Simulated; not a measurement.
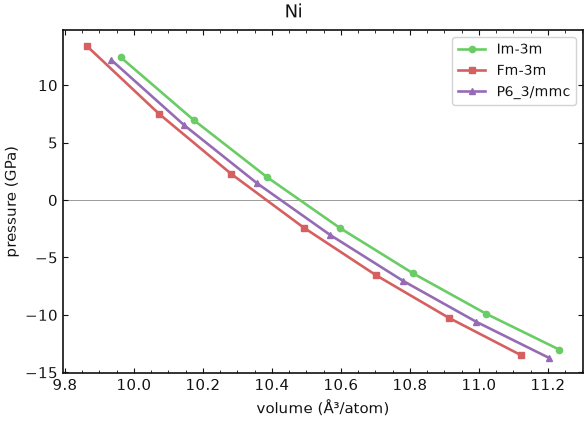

Calculation: all-electron LAPW DFT, collinear spins; energies at scaled volumes of the given cell, shape and fractions fixed, counted from the fit's minimum, third-order Birch-Murnaghan fit. Level: PBEsol, collinear spin.

- occupations: Fermi–Dirac
- smearing width: 0.05 eV
- potentials: all electron LAPW, scalar relativistic

Figure. Pressure against volume, with one curve for each structure, for Ni.

Settings that differ: Im-3m: k mesh 13×13×13; Fm-3m: k mesh 13×13×13; P6_3/mmc: k mesh 12×12×7.

The fitted equilibrium volumes, smallest first, are Fm-3m 10.381, P6_3/mmc 10.423, Im-3m 10.478 Å³/atom. The fitted bulk moduli, smallest first, are Im-3m 220.2, P6_3/mmc 226.4, Fm-3m 231.7 GPa. For Im-3m, the pressure falls from 12.43 GPa at volume 9.96 Å³/atom to −13.03 GPa at 11.23 Å³/atom, and changes sign near 10.48 Å³/atom. For Fm-3m, the pressure falls from 13.44 GPa at volume 9.86 Å³/atom to −13.50 GPa at 11.12 Å³/atom, and changes sign near 10.38 Å³/atom. For P6_3/mmc, the pressure falls from 12.19 GPa at volume 9.93 Å³/atom to −13.74 GPa at 11.20 Å³/atom, and changes sign near 10.43 Å³/atom.

Cost: 3 timed runs behind this (PBEsol equation of state) took 62 s to 2.8 min of wall time each, on 2 threads of various Arm Neoverse and Intel Xeon processors. The hosts were shared, so the times are rough. The program was a development build.
